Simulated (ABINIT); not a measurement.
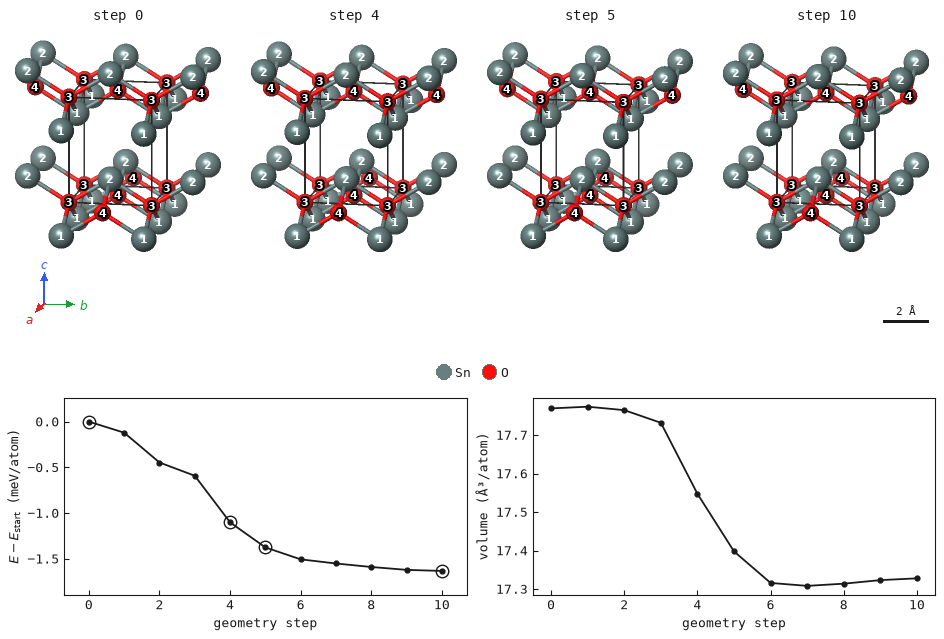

Frames of a relaxation of crystalline SnO (set up in P4/nmm), marked on the history of the run. A ball-and-stick model of the cell of the calculation, seen slightly off an axis.

The run lets cell and atoms move.

Level of theory: Kohn-Sham DFT of a periodic cell, PBEsol, PseudoDojo NC SR PBEsol v0.4.1 standard (ABINIT 10.8.3).

Input file:
```
# Pseudopotentials
pp_dirpath "./"
pseudos "Sn.upf, O.upf"

# Structure
acell 3.81369522 3.81369522 4.8869133 Angstrom
rprim
     1.0000000000     0.0000000000     0.0000000000
     0.0000000000     1.0000000000     0.0000000000
     0.0000000000     0.0000000000     1.0000000000
ntypat 2
znucl 50 8
natom 4
typat 1 1 2 2
chkprim 0
chksymtnons 0
tolsym 1.0e-6
xred
            1/2            0.0   0.7646261400
            0.0            1/2   0.2353738600
            0.0            0.0            0.0
            1/2            1/2            0.0

# Plane-wave basis
ecut 42.0
ecutsm 0.5

# k points
kptopt 1
ngkpt 5 5 4
nshiftk 1
shiftk 0.0 0.0 0.0

# Exchange and correlation
ixc -116133

# Bands and occupations
nband 24
occopt 3
tsmear 0.05 eV

# SCF cycle
nstep 80
tolvrs 1.0e-12

# Output
iomode 3
prteig 0
prtebands 0
prtwf 0
prtden 0

# Relaxation
ionmov 2
optcell 2
ntime 50
tolmxf 2.0e-5
dilatmx 1.08
```

Command:
```bash
abinit run.abi > log 2>&1
```

Q: Describe the path.

A: The run was cut off at its time limit before the relaxation converged, so the last structure is only a point on the way. The largest moves relative to the cell, 0.032 Å, are those of Sn1 and Sn2. Sn1 goes along −c. O stays in place. The volume changes by −2.5 %, with a = b 3.814 → 3.817 Å (+0.1 %), c 4.887 → 4.758 Å (−2.6 %). The space group stays P4/nmm (No. 129). Over 10 geometry steps the energy falls by 1.6 meV per atom. The largest force component goes from 0.15 to 0.011 eV/Å. The pressure goes from 0.08 to 0.04 GPa. From step 0 to 4: Sn atoms move most (0.03 Å), volume −1.2 %, energy −1.1 meV per atom. From step 4 to 5: volume −0.9 %, energy −0.3 meV per atom. From step 5 to 10: volume −0.4 %, energy −0.3 meV per atom.

| step | E − E(0), meV/atom | largest force component, eV/Å | pressure, GPa | volume, Å³/atom |
| --- | --- | --- | --- | --- |
| 0 | 0.00 | 0.1529 | 0.08 | 17.769 |
| 1 | -0.12 | 0.1219 | -0.05 | 17.774 |
| 2 | -0.45 | 0.0003 | -0.50 | 17.765 |
| 3 | -0.59 | 0.0331 | -0.58 | 17.732 |
| 4 | -1.10 | 0.1064 | -0.55 | 17.547 |
| 5 | -1.38 | 0.0970 | -0.26 | 17.398 |
| 6 | -1.51 | 0.0467 | 0.05 | 17.316 |
| 7 | -1.55 | 0.0118 | 0.17 | 17.308 |
| 8 | -1.59 | 0.0129 | 0.19 | 17.314 |
| 9 | -1.62 | 0.0209 | 0.13 | 17.323 |
| 10 | -1.63 | 0.0106 | 0.04 | 17.328 |

Limits of the set-up: without a dispersion correction the spacing of layers or molecules that only dispersion holds together is unreliable.

The PBEsol cell relaxation behind this (4 atoms in its input) was stopped at its time limit after 25 min of wall time on one thread of Arm Neoverse V1. The host was shared with other jobs.
